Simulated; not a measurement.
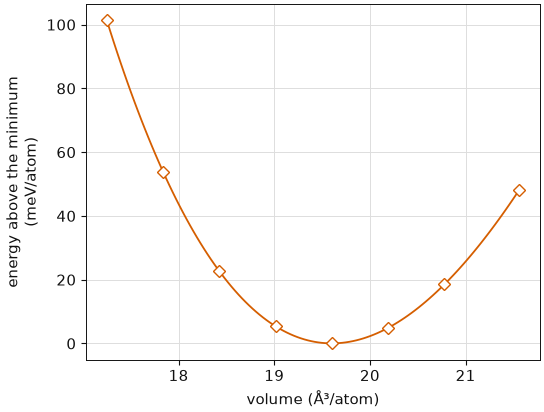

Plotted: energy above the minimum against volume.

How it was computed, with an electronic-structure code: third-order Birch-Murnaghan fit to density functional energies at scaled volumes of the given relaxed cell, shape and atoms relaxed at each volume (as far as symmetry leaves them free); energies count from the fitted minimum; plane waves with PAW datasets, Γ-centred k mesh. Level: r2SCAN, no spin polarisation.

### For which of these solids was it computed?
A. YAlSi, Cmcm (No. 63)
B. TiB, F-43m (No. 216)
C. SiNi, Pnma (No. 62)

A, YAlSi: energy above the minimum from 0.0 meV/atom to 101.4 meV/atom, V0 19.6 Å³/atom, B0 92.7 GPa. The others give: SiNi, energy above the minimum from 0.0 meV/atom to 26.9 meV/atom, V0 11.9 Å³/atom, B0 180 GPa; TiB, energy above the minimum from 0.0 meV/atom to 86.7 meV/atom, V0 15.19 Å³/atom, B0 105 GPa.

For SiNi, limits of the calculation: no spin polarisation, a magnetic state may lie lower.

Run times: 20 of the runs behind this (inputs of 2 to 8 atoms) took 6.7 s to 9.3 min of wall time each (median 2.8 min), on 1 to 2 threads of AMD EPYC 7R43 (Zen 3) or Intel Xeon at 2.5 GHz (Skylake/Cascade Lake). The hosts were shared, and the program was a development build.
